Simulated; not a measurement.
# TiNi: band-structure calculation

TiNi (P4/mmm, 2 atoms in the cell), computed with DFT r2SCAN, scalar-relativistic, plane waves, PAW, no spin polarisation.

The structure derives from a Materials Project entry. Figures and captions count atoms from 1; the log counts them from 0 in places.

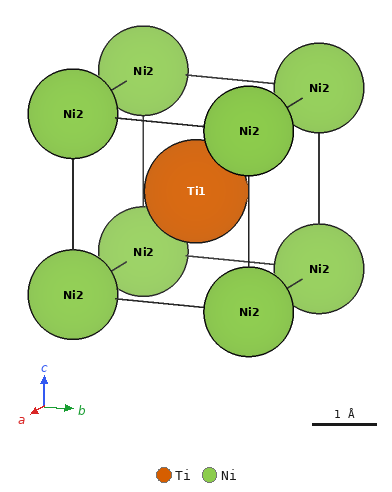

**Figure 1.** The structure as given in the input (spheres-only view of the cell of the calculation, seen slightly off an axis; atoms are numbered from 1 in the order of the input).

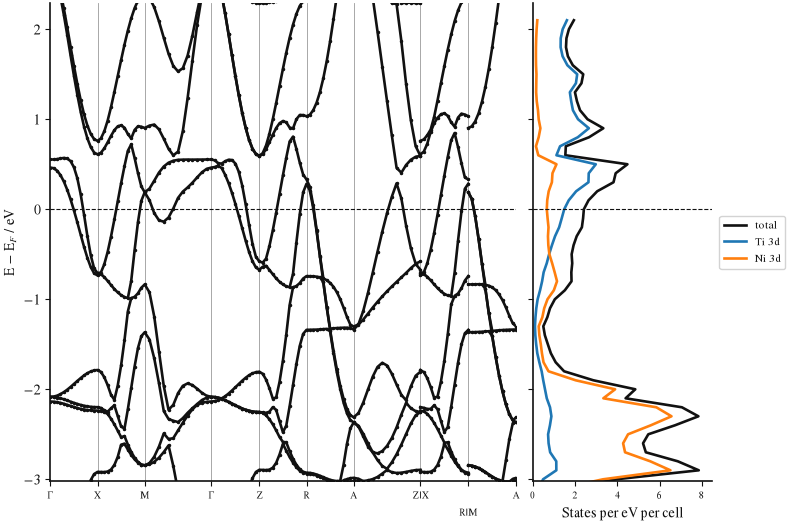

**Figure 2.** Band structure along Γ–X–M–Γ–Z–R–A–Z|X–R|M–A and density of states (projected on Löwdin-orthogonalised atomic shells), with energies from the Fermi level. Bands cross the Fermi level: a metal at this level of theory.

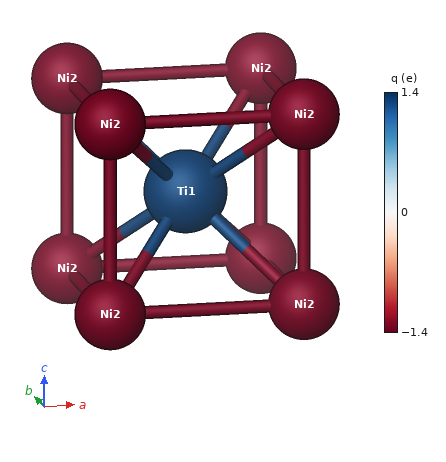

**Figure 3.** Bader charges, as the colour of each atom (ball-and-stick view of the cell of the calculation, seen slightly off an axis; atoms are numbered from 1 in the order of the input). By element: Ti +1.33 and Ni −1.33 e.

These pictures come from the run below.

**Input file**
```yaml
crystal:
  lattice:
    - [3.0026153261, 0.0, 0.0]
    - [0.0, 3.0026153261, 0.0]
    - [0.0, 0.0, 2.9586964369]
  atoms:
    - { symbol: Ti, position: [0.5, 0.5, 0.5] }
    - { symbol: Ni, position: [0.0, 0.0, 0.0] }
basis:
  ecutwfc: 500
kpoints:
  mp_grid: { grid: [16, 16, 12] }
  band_path:
    path:
      - [[0.0, 0.0, 0.0], [0.0, 0.5, 0.0], [0.5, 0.5, 0.0], [0.0, 0.0, 0.0], [0.0, 0.0, 0.5], [0.0, 0.5, 0.5], [0.5, 0.5, 0.5], [0.0, 0.0, 0.5]]
      - [[0.0, 0.5, 0.0], [0.0, 0.5, 0.5]]
      - [[0.5, 0.5, 0.0], [0.5, 0.5, 0.5]]
    npoints: 14
hamiltonian:
  xc: r2scan
scf:
  occupations: { method: gaussian, width: 0.1 }
output:
  forces: true
  stress: true
  eigenvalues: true
  populations: true
  dos: { projected: true, de: 0.02, nscf_kmesh: { grid: [24, 24, 18] } }
  bader: true
checkpoint:
  read: start.run
  write: ck
  compress: false
  write_wavefunctions: false
  write_every: 100000
```

**Output**
```
Warning: checkpoint.read: spin treatment differs: saved collinear, current unpolarized; the saved charge density seeds this run and the saved magnetisation is not carried: this deck is unpolarised; the saved density holds an absolute magnetisation of 6.8e-8 μB; saved orbitals and DFT+U occupations are not carried; the saved kinetic-energy density and PAW projector densities are carried summed over spin
Engine: dft, aarch64-unknown-linux-gnu
Pseudopotentials: kind: paw
Pseudopotential: Ti, paw, valence charge 12, recommended cutoff 500 eV (meta_gga), Ti.paw
Pseudopotential: Ni, paw, valence charge 18, recommended cutoff 500 eV (meta_gga), Ni.paw
Functional definition: r2SCAN
  parameter k0 = 0.174
  parameter k1 = 0.065
  parameter a1 = 4.9479
  exchange = r2scan_x(k0 = k0, k1 = k1, a1 = a1)
  correlation = r2scan_c
Crystal: 2 atoms, lattice volume = 26.675 Å³
Basis set: ecut = 500 eV, 691 PW (Γ), exchange–correlation on 96×96×96 points (64 copies of the dense FFT grid, shifted against one another)
Bands: 19, of which v1, the nominal top of the filled ones, is band 15 counted from 1 (14 counted from 0)
Symmetry: 16 space group operations
Space group: P4/mmm (ITA 123), of the structure as read, at distance tolerance 3.0e-5 Å
k-points: 315 of 3072
Non-local potential: Ti, projectors of the file, l = 0: 3, l = 1: 2, l = 2: 3, l = 3: 1
Non-local potential: Ni, projectors of the file, l = 0: 3, l = 1: 2, l = 2: 3, l = 3: 1
PAW form: soft (Blöchl's): semilocal exchange-correlation on the pseudo side does not see the compensation charge
PAW frozen core: Ti, regenerated for the run's functional (the file was generated under x = pbe(κ = 0.804, μ = 0.2195149727645171), c = pbe(β = 0.06672455060314922))
PAW frozen core: Ni, regenerated for the run's functional (the file was generated under x = pbe(κ = 0.804, μ = 0.2195149727645171), c = pbe(β = 0.06672455060314922))
PAW one-centre angular grid: Ti, 590 points (default); XC on 160 Gauss nodes
PAW one-centre angular grid: Ni, 590 points (default); XC on 160 Gauss nodes
Initial density: read from a saved state, or passed on in memory by an earlier SCF of this step, an earlier step, the calling program or the single point that the run made first
Initial wavefunctions: pseudopotential atomic-orbital guess
Functional: x = r2scan, c = r2scan; τ floored in thin density (d = 2e-4 eV/Å³)
iter 1 solved again at ethr=1.31e-9 eV; its pass at ethr=3.10e-3 eV (dr2=3.92e-7 eV) is discarded
SCF iter   1: F=—  HF=-8350.341475 eV  |F-HF|=—  |Δ(HF+E_count)|=         —  Δρ=3.80e-7  dr2=3.05e-11  dr2_τ=1.35e-13  ethr=1.31e-9  ⟨swp⟩=4.7  Hψ=46088  notcnv=0
preconditioner: auto → none  [metal: Δε(μ)=0.008 eV  Ē_g=4.278 eV  σ=0.100 eV  W_gap=0.05  n_scr=6 (ndim 8)  ℏωp=26.9 eV  f_vac=0.000  D(μ)=2.49/eV (n_scr^D=26)]
SCF iter   2: F=-8350.341475 eV  HF=-8350.341475 eV  |F-HF|=1.04e-9  |Δ(HF+E_count)|=   1.87e-7  Δρ=2.19e-6  dr2=1.08e-9  dr2_τ=9.12e-12  ethr=1.00e-12  ⟨swp⟩=5.2  Hψ=21489  notcnv=0
SCF 1 converged in 2 iterations: F = -8350.341475 eV  dr2 = 1.08e-9
  greatest PAW one-centre occupation: 1.001 electrons in one spin orbital (limit 2), on the Ni atom at site 1 (counted from 0), in its partial waves of l = 1
NSCF: frozen V_eff on 129 k-points
NSCF: frozen V_eff on 910 k-points
SCF converged after 2 iterations
Free energy (F): -8350.341475 eV
Harris-Foulkes:  -8350.341475 eV  (|F-HF|=1.04e-9)
Internal energy: -8350.329048 eV  (E = F + TS)
E sigma→0 (E₀):  -8350.335261 eV
Entropy (-TS):   -0.012427 eV (-6.213 meV/atom)
Fermi energy:    16.458304 eV
--- Per-component energies (eV) ---
  E_band       = -483.698773
  E_kinetic    = 556.214364
  E_local      = -4575.245105  (includes V_loc(G=0)·N_el)
  E_nonlocal   = 644.498871
  E_hartree    = 1931.316132
  E_xc         = -172.696377
  E_vxc        = -251.665101  (∫ρ·V_xc dr)
  E_paw        = -2699.429821  (= ΣΔE_a)
  E_vpaw       = -738.319676  (= ΣTr[D̂ρ^β])
  E_aug_tail   = 0.000319  (compensation charges beyond the density's cutoff)
  E_vtau       = 18.183139  (kinetic-family band-sum trace: ∫τ·v_τ [+ j·A + Jᵃ·Aᵃ] dr)
  E_ewald      = -4034.433904
  E_core_change = -0.553526  (= ΣΔE_core)
  E_smearing   = -0.012427  (= −TS)
  E_closure    = 0.000000  (closes the sum)
  Σ components = -8350.341475   (vs F -8350.341475, Δ=0.00e0)
--- Forces (eV/Å), atoms counted from 1 ---
  atom   1  Ti     0.00000000    -0.00000000     0.00000000
  atom   2  Ni    -0.00000000     0.00000000     0.00000000
  max |Σ_I F_I| component: 1.26e-29 eV/Å
--- Stress (GPa, compression-positive) ---
        0.004045       0.000000       0.000000
        0.000000       0.004045       0.000000
        0.000000       0.000000      -0.006158
  P = ⅓ Tr σ = 0.0006 GPa (0.006 kbar)
--- Band table (eV; the first three rows and the last of 315) ---
  k-point 0: bands = ["-90.7701", "-49.6757", "-49.6744", "-49.6744", "-43.1927", "-18.2359", "-18.2359", "-18.2115", "8.0889", "12.3410", "12.3722", "14.3225", "14.3740", "14.3740", "16.9216", "17.0116", "19.1251", "19.1552", "19.1552"]
  k-point 1: bands = ["-90.7700", "-49.6770", "-49.6743", "-49.6743", "-43.1902", "-18.2343", "-18.2342", "-18.2342", "8.2343", "12.4005", "12.4306", "14.3429", "14.3603", "14.3603", "16.9504", "16.9531", "18.9569", "18.9569", "19.1014"]
  k-point 2: bands = ["-90.7698", "-49.6804", "-49.6740", "-49.6740", "-43.1832", "-18.2962", "-18.2293", "-18.2293", "8.6602", "12.5728", "12.5836", "14.3245", "14.3245", "14.3998", "16.7829", "17.0041", "18.4831", "18.4831", "19.0357"]
  k-point 314: bands = ["-90.7675", "-49.6903", "-49.6858", "-49.6858", "-43.1005", "-18.4675", "-18.4479", "-18.4479", "13.4339", "13.4339", "13.4744", "14.0904", "14.0904", "14.1474", "15.1218", "15.1557", "19.7252", "19.7954", "22.9871"]
--- Löwdin populations: 2 sites ---
  site symbol       q [e]
     0     Ti     11.8057
     1     Ni     17.7976
  spilling = 0.013222 (of n_electrons = 30.000000)
--- Bader charges: 2 sites ---
  site symbol  charge [e]  shift [e]
     0     Ti      1.3330     0.0043
     1     Ni     -1.3330     0.0043
  estimated error of the sums over rays = 2.9e-4 e
```

**File bader_charges.tsv**
```
# site	symbol	x_ang	y_ang	z_ang	partial_charge_e	electrons	volume_ang3	relative_density_drop	shared_charge_e	partial_wave_shift_e
# quadrature_error_electrons = 2.9e-4
0	Ti	1.5013	1.5013	1.4793	1.33300	20.66700	10.07	-	1.33300	0.00433
1	Ni	0.0000	0.0000	0.0000	-1.33300	29.33300	16.60	-	-1.33300	0.00433
```

**File populations.tsv**
```
# site	symbol	l	j	q
# orbitals = lowdin
# n_electrons = 30.000000
# spilling = 0.013222
0	Ti	0_3S	-	1.935016
0	Ti	0_4S	-	0.955115
0	Ti	1_3P	-	5.993331
0	Ti	2_3D	-	2.922267
1	Ni	0_3S	-	1.991184
1	Ni	0_4S	-	0.962426
1	Ni	1_3P	-	5.995059
1	Ni	2_3D	-	8.848931
```

**Key numbers**

- outcome: converged
- space group (tolerance 0.01 Å): P4/mmm (123)
- electrons treated: 30
- free energy: −8350.3415 eV
- Fermi energy: 16.458 eV
- gap on the k-point mesh: none (metallic)
- pressure: 0.00 GPa
- largest force (length of the vector): under 0.001 eV/Å
- hardware: 1 thread of an Arm (aarch64) CPU, shared host
- wall time: 52 s
- peak memory: 0.62 GiB

**Notes**

The run has no spin polarisation, so a magnetic state may lie lower.
